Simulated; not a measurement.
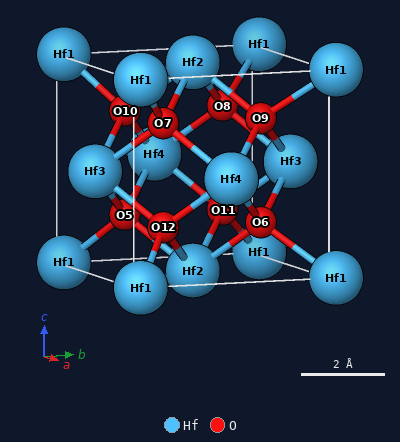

Fig. 1: The structure (ball-and-stick view of the cell of the calculation, seen slightly off an axis; atoms are numbered from 1 in the order of the input).

# What a change does: single-point calculation on HfO$_{2}$

System: HfO$_{2}$ (P4mm, 12 atoms in the cell).
Method of the first run: DFT PBE, scalar-relativistic, plane waves, PAW, no spin polarisation.

The structure derives from an entry of the Crystallography Open Database. Text and figures count atoms from 1; the logs count them from 0 in places.

**Input, the first run**
```yaml
crystal:
  lattice:
    - [5.097611552, 0.0, 0.0]
    - [0.0, -5.097611552, 0.0]
    - [0.0, 0.0, -5.097611552]
  atoms:
    - { symbol: Hf, position: [0.0, 0.0364876763, 0.0] }
    - { symbol: Hf, position: [0.5, 0.5, 0.0] }
    - { symbol: Hf, position: [0.5, 0.0, 0.5] }
    - { symbol: Hf, position: [0.0, 0.5, 0.5] }
    - { symbol: O, position: [0.25, 0.25, 0.25] }
    - { symbol: O, position: [0.75, 0.75, 0.25] }
    - { symbol: O, position: [0.75, 0.25, 0.75] }
    - { symbol: O, position: [0.25, 0.75, 0.75] }
    - { symbol: O, position: [0.75, 0.75, 0.75] }
    - { symbol: O, position: [0.25, 0.25, 0.75] }
    - { symbol: O, position: [0.25, 0.75, 0.25] }
    - { symbol: O, position: [0.75, 0.25, 0.25] }
basis:
  ecutwfc: 420
kpoints:
  mp_grid: { grid: [6, 6, 6] }
hamiltonian:
  xc: pbe
scf:
  occupations: { method: gaussian, width: 0.05 }
output:
  forces: true
  stress: true
  eigenvalues: true
```

Launched with:
```bash
dft run input.yaml --threads 2 --pin off --max-ram 4096MiB --backend cpu --events-out ev --progress --plain --runs-dir out
```

Hardware: 2 threads of Arm Neoverse V1, 24 GiB of memory available, shared host.

**Output, shortened to warnings, some set-up lines, iterations and results (the first run)**
```
Basis set: ecut = 420 eV, 2553 PW (Γ), exchange–correlation on 72×72×72 points (8 copies of the dense FFT grid, shifted against one another)
Symmetry: 8 space group operations
k-points: 40 of 216 (time reversal used)
Initial density: superposition of atomic densities (neutral atoms: chi_scale 0, normalization atom), corrected by the library's trained network
[...]
SCF iter   1: F=—  HF=-67445.390908 eV  |F-HF|=—  |Δ(HF+E_count)|=         —  Δρ=2.77e-3  dr2=8.18e-3  ethr=1.77e-3  ⟨swp⟩=5.3  Hψ=11298  notcnv=0  defer=88
SCF iter   2: F=—  HF=-67445.391742 eV  |F-HF|=—  |Δ(HF+E_count)|=   8.35e-4  Δρ=1.17e-3  dr2=9.60e-4  ethr=5.38e-6  ⟨swp⟩=2.0  Hψ=6655  notcnv=0  defer=125
SCF iter   3: F=—  HF=-67445.392654 eV  |F-HF|=—  |Δ(HF+E_count)|=   9.12e-4  Δρ=6.53e-4  dr2=3.97e-4  ethr=6.31e-7  ⟨swp⟩=3.0  Hψ=6499  notcnv=0
SCF iter   4: F=—  HF=-67445.393261 eV  |F-HF|=—  |Δ(HF+E_count)|=   6.07e-4  Δρ=1.63e-4  dr2=4.49e-5  ethr=2.61e-7  ⟨swp⟩=2.0  Hψ=6385  notcnv=0
SCF iter   5: F=—  HF=-67445.392501 eV  |F-HF|=—  |Δ(HF+E_count)|=   7.61e-4  Δρ=9.27e-5  dr2=1.26e-5  ethr=2.95e-8  ⟨swp⟩=2.0  Hψ=6346  notcnv=0
SCF iter   6: F=—  HF=-67445.392515 eV  |F-HF|=—  |Δ(HF+E_count)|=   1.49e-5  Δρ=3.63e-5  dr2=2.04e-6  ethr=8.32e-9  ⟨swp⟩=2.0  Hψ=5725  notcnv=0
SCF iter   7: F=—  HF=-67445.392518 eV  |F-HF|=—  |Δ(HF+E_count)|=   2.61e-6  Δρ=2.01e-5  dr2=4.53e-7  ethr=1.34e-9  ⟨swp⟩=2.0  Hψ=5745  notcnv=0
SCF iter   8: F=-67445.392518 eV  HF=-67445.392518 eV  |F-HF|=1.33e-8  |Δ(HF+E_count)|=   6.37e-8  Δρ=4.69e-6  dr2=2.00e-8  ethr=6.58e-11  ⟨swp⟩=7.5  Hψ=16477  notcnv=0
SCF 1 converged in 8 iterations: F = -67445.392518 eV  dr2 = 2.00e-8
SCF converged after 8 iterations
Free energy (F): -67445.392518 eV
Harris-Foulkes:  -67445.392518 eV  (|F-HF|=1.33e-8)
Internal energy: -67445.392518 eV  (E = F + TS)
E sigma→0 (E₀):  -67445.392518 eV
Fermi energy:    17.676120 eV
--- Per-component energies (eV) ---
  E_band       = 160.075722
  E_kinetic    = 3084.568589
  E_local      = -23181.500033  (includes V_loc(G=0)·N_el)
  E_nonlocal   = -4589.502496
  E_hartree    = 10621.579269
  E_xc         = -1790.661274
  E_vxc        = -1818.823250  (∫ρ·V_xc dr)
  E_paw        = -28970.097646  (= ΣΔE_a)
  E_vpaw       = 5422.158202  (= ΣTr[D̂ρ^β])
  E_aug_tail   = 0.020024  (compensation charges beyond the density's cutoff)
  E_ewald      = -22619.798952
  E_smearing   = -0.000000  (= −TS)
  E_closure    = -0.000000  (closes the sum)
  Σ components = -67445.392518   (vs F -67445.392518, Δ=0.00e0)
--- Forces (eV/Å), atoms counted from 1 ---
  atom   1  Hf     0.00000000     2.74291365     0.00000000
  atom   2  Hf     0.00000000    -1.64124686     0.00000000
  atom   3  Hf    -0.00000000     1.57882600     0.00000000
  atom   4  Hf     0.00000000    -1.64124686     0.00000000
  atom   5  O      0.10131708    -0.22302532    -0.10131708
  atom   6  O     -0.05006464    -0.03675293    -0.05006464
  atom   7  O     -0.10131708    -0.22302532     0.10131708
  atom   8  O      0.05006464    -0.03675293     0.05006464
  atom   9  O     -0.05006464    -0.03675293     0.05006464
  atom  10  O      0.10131708    -0.22302532     0.10131708
  atom  11  O      0.05006464    -0.03675293    -0.05006464
  atom  12  O     -0.10131708    -0.22302532    -0.10131708
  max |Σ_I F_I| component: 1.33e-4 eV/Å
--- Stress (GPa, compression-positive) ---
        1.234166       0.000000       0.000000
        0.000000       0.647723       0.000000
        0.000000       0.000000       1.234166
  P = ⅓ Tr σ = 1.0387 GPa (10.387 kbar)
```

For the second run the input was changed thus:
```diff
-  xc: pbe
+  xc: revpbe
+  initial_density: { chi_scale: 0.0 }
```

Predict how the results change.

The total energies belong to different methods, so their difference says nothing on which is more stable or more accurate. The gap on the mesh goes from 3.48 to 3.56 eV. The pressure goes from 1.04 to 4.73 GPa. The largest force goes from 2.743 to 2.782 eV/Å. The functional changes from PBE to revPBE. Along LDA, PBEsol, PBE and RPBE the binding weakens and the preferred volume grows, so the same cell is under more pressure with the later ones. The SCF takes 12 iterations against 8. The two runs start from different initial densities, which also moves the count.

**Output, shortened to warnings, some set-up lines, iterations and results (the second run)**
```
Basis set: ecut = 420 eV, 2553 PW (Γ), exchange–correlation on 72×72×72 points (8 copies of the dense FFT grid, shifted against one another)
Symmetry: 8 space group operations
k-points: 40 of 216 (time reversal used)
Initial density: superposition of atomic densities (chi_scale 0, normalization cell)
[...]
SCF iter   1: F=—  HF=-67506.804243 eV  |F-HF|=—  |Δ(HF+E_count)|=         —  Δρ=2.01e-1  dr2=5.71e1  ethr=3.10e-3  ⟨swp⟩=4.9  Hψ=10400  notcnv=0  defer=16
SCF iter   2: F=—  HF=-67490.887030 eV  |F-HF|=—  |Δ(HF+E_count)|=    1.59e1  Δρ=5.89e-2  dr2=3.01e0  ethr=3.10e-3  ⟨swp⟩=3.0  Hψ=7512  notcnv=0  defer=338
SCF iter   3: F=—  HF=-67490.334878 eV  |F-HF|=—  |Δ(HF+E_count)|=   5.52e-1  Δρ=3.36e-2  dr2=9.81e-1  ethr=1.98e-3  ⟨swp⟩=2.9  Hψ=5689  notcnv=0  defer=338
SCF iter   4: F=—  HF=-67490.370828 eV  |F-HF|=—  |Δ(HF+E_count)|=   3.60e-2  Δρ=1.02e-2  dr2=9.97e-2  ethr=6.45e-4  ⟨swp⟩=3.0  Hψ=7774  notcnv=0  defer=335
SCF iter   5: F=—  HF=-67490.326482 eV  |F-HF|=—  |Δ(HF+E_count)|=   4.43e-2  Δρ=3.56e-3  dr2=1.87e-2  ethr=6.56e-5  ⟨swp⟩=2.0  Hψ=6738  notcnv=0  defer=335
SCF iter   6: F=—  HF=-67490.343126 eV  |F-HF|=—  |Δ(HF+E_count)|=   1.66e-2  Δρ=9.40e-4  dr2=1.79e-3  ethr=1.23e-5  ⟨swp⟩=2.0  Hψ=6050  notcnv=0  defer=175
SCF iter   7: F=—  HF=-67490.345616 eV  |F-HF|=—  |Δ(HF+E_count)|=   2.49e-3  Δρ=8.95e-4  dr2=9.19e-4  ethr=1.18e-6  ⟨swp⟩=2.0  Hψ=6385  notcnv=0  defer=175
SCF iter   8: F=—  HF=-67490.345822 eV  |F-HF|=—  |Δ(HF+E_count)|=   2.06e-4  Δρ=2.74e-4  dr2=9.26e-5  ethr=6.05e-7  ⟨swp⟩=2.0  Hψ=5745  notcnv=0  defer=175
SCF iter   9: F=—  HF=-67490.345008 eV  |F-HF|=—  |Δ(HF+E_count)|=   8.14e-4  Δρ=6.15e-5  dr2=4.24e-6  ethr=6.09e-8  ⟨swp⟩=2.0  Hψ=6489  notcnv=0  defer=175
SCF iter  10: F=—  HF=-67490.345020 eV  |F-HF|=—  |Δ(HF+E_count)|=   1.17e-5  Δρ=3.51e-5  dr2=1.21e-6  ethr=2.79e-9  ⟨swp⟩=3.0  Hψ=6557  notcnv=0  defer=175
SCF iter  11: F=—  HF=-67490.345019 eV  |F-HF|=—  |Δ(HF+E_count)|=   5.21e-7  Δρ=2.01e-5  dr2=2.93e-7  ethr=7.93e-10  ⟨swp⟩=2.9  Hψ=6595  notcnv=0  defer=175
SCF iter  12: F=-67490.345020 eV  HF=-67490.345020 eV  |F-HF|=8.00e-8  |Δ(HF+E_count)|=   1.14e-6  Δρ=5.13e-6  dr2=2.04e-8  ethr=6.58e-11  ⟨swp⟩=11.9  Hψ=17016  notcnv=0
SCF 1 converged in 12 iterations: F = -67490.345020 eV  dr2 = 2.04e-8
SCF converged after 12 iterations
Free energy (F): -67490.345020 eV
Harris-Foulkes:  -67490.345020 eV  (|F-HF|=8.00e-8)
Internal energy: -67490.345020 eV  (E = F + TS)
E sigma→0 (E₀):  -67490.345020 eV
Fermi energy:    17.824076 eV
--- Per-component energies (eV) ---
  E_band       = 172.457436
  E_kinetic    = 3088.162927
  E_local      = -23178.708165  (includes V_loc(G=0)·N_el)
  E_nonlocal   = -4599.402343
  E_hartree    = 10626.832330
  E_xc         = -1794.541627
  E_vxc        = -1820.263917  (∫ρ·V_xc dr)
  E_paw        = -29012.256604  (= ΣΔE_a)
  E_vpaw       = 5428.989652  (= ΣTr[D̂ρ^β])
  E_aug_tail   = 0.019875  (compensation charges beyond the density's cutoff)
  E_ewald      = -22619.798952
  E_core_change = -0.652462  (= ΣΔE_core)
  E_smearing   = -0.000000  (= −TS)
  E_closure    = -0.000000  (closes the sum)
  Σ components = -67490.345020   (vs F -67490.345020, Δ=0.00e0)
--- Forces (eV/Å), atoms counted from 1 ---
  atom   1  Hf     0.00000000     2.78169366     0.00000000
  atom   2  Hf     0.00000000    -1.65135806     0.00000000
  atom   3  Hf    -0.00000000     1.59305711     0.00000000
  atom   4  Hf     0.00000000    -1.65135806     0.00000000
  atom   5  O      0.10841594    -0.22692541    -0.10841594
  atom   6  O     -0.04404625    -0.04108188    -0.04404625
  atom   7  O     -0.10841594    -0.22692541     0.10841594
  atom   8  O      0.04404625    -0.04108188     0.04404625
  atom   9  O     -0.04404625    -0.04108188     0.04404625
  atom  10  O      0.10841594    -0.22692541     0.10841594
  atom  11  O      0.04404625    -0.04108188    -0.04404625
  atom  12  O     -0.10841594    -0.22692541    -0.10841594
  max |Σ_I F_I| component: 5.50e-6 eV/Å
--- Stress (GPa, compression-positive) ---
        4.935811       0.000000       0.000000
        0.000000       4.331923       0.000000
        0.000000       0.000000       4.935811
  P = ⅓ Tr σ = 4.7345 GPa (47.345 kbar)
```

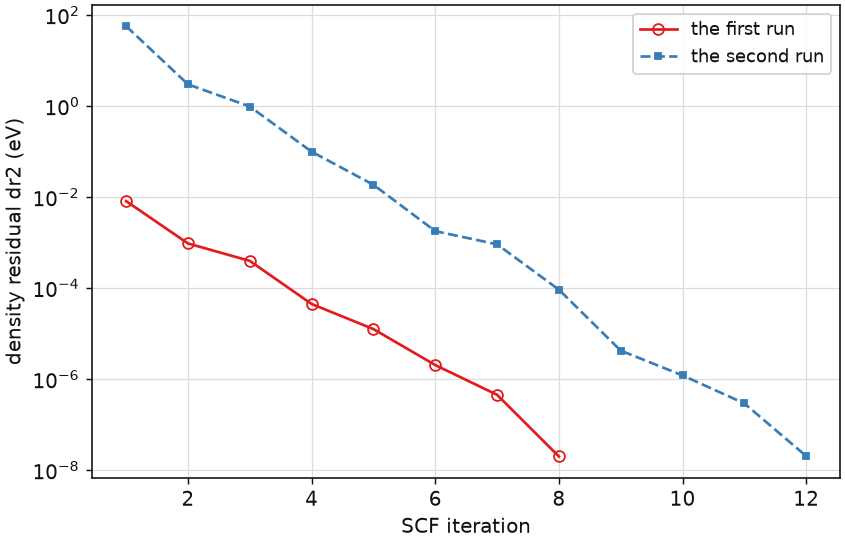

Fig. 2: Convergence of the two runs: density residual dr2 against the SCF iteration. The first run takes 8 iterations in all, and the second run takes 12.

**The two runs side by side**

```tsv
quantity	the first run	the second run
outcome	converged	converged
free energy per atom (eV)	−5620.4494	−5624.1954
gap on the mesh (eV)	3.48	3.56
pressure (GPa)	1.04	4.73
largest force (eV/Å)	2.743	2.782
SCF iterations	8	12
irreducible k-points	40	40
plane waves at Γ	2553	2553
wall time (shared host)	26 s	37 s
```

For both runs: Spin–orbit coupling is left out, which matters for Hf.
